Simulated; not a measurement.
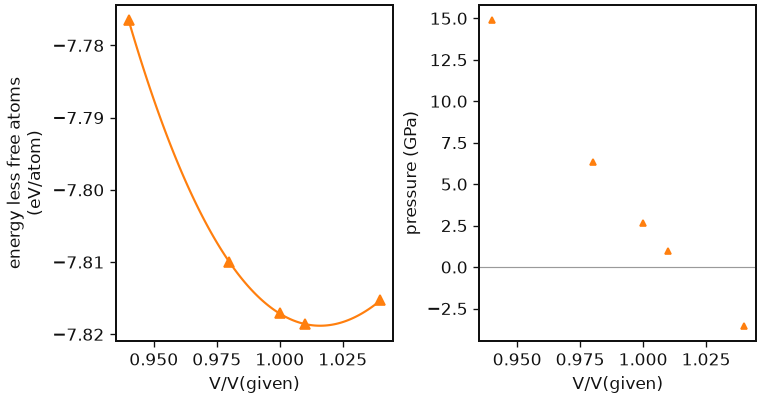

The plot gives the computed energy less free atoms and pressure against V/V(given) for BaTiO₃, space group P4mm (No. 99).

Starting cell:
```cif
data_structure
_symmetry_space_group_name_H-M 'P 1'
_symmetry_Int_Tables_number 1
_cell_length_a 3.9998
_cell_length_b 3.9998
_cell_length_c 4.0180
_cell_angle_alpha 90.000
_cell_angle_beta 90.000
_cell_angle_gamma 90.000
_cell_volume 64.28
loop_
_atom_site_label
_atom_site_type_symbol
_atom_site_fract_x
_atom_site_fract_y
_atom_site_fract_z
_atom_site_occupancy
Ba1 Ba 0.00000 0.00000 0.00000 1
Ti1 Ti 0.50000 0.50000 0.48200 1
O1 O 0.50000 0.50000 0.01600 1
O2 O 0.50000 0.00000 0.51500 1
O3 O 0.00000 0.50000 0.51500 1
```

Computed with an electronic-structure code: periodic Kohn-Sham DFT of a crystal at fixed atoms, scaled to the stated factor times the given cell; pressure positive in compression, energy less spherical unpolarised free atoms. Level: PBE.

| setting | value |
| --- | --- |
| method | all-electron LAPW |
| relativity | scalar |
| k mesh | 7×7×7 |
| occupations | Fermi–Dirac |
| smearing width | 0.08 eV |
| basis error target | 1 (meV/atom) |
| nucleus | Gaussian |

V(given) is 12.86 Å³/atom.

How stiff is the solid, and where is its volume at rest?

Answer. A third-order Birch–Murnaghan fit gives V0 = 13.06 Å³/atom, B0 = 161 GPa and B′ = 4.4.

How does the pressure vary with V/V(given)?

Answer. It falls from 14.9 GPa at V/V(given) 0.94 to −3.5 GPa at 1.04, and changes sign near 1.02.

Limits of the calculation: no spin-orbit coupling on heavy atoms; the atomic fractions, and in a volume scan the shape, are frozen while scaling, which makes layered, chain and framework solids too stiff.

Time and hardware: 5 timed runs behind this (inputs of 5 atoms) needed 80 s to 2.1 min of wall time each (median 86 s), on 2 threads of Arm Neoverse V1 or Arm Neoverse V2. Launch command: `dft run input.yaml --threads 2 --pin off --max-ram 6144MiB --backend cpu --events-out ev --progress --plain --runs-dir out`. The hosts were shared, and the program was a development build.
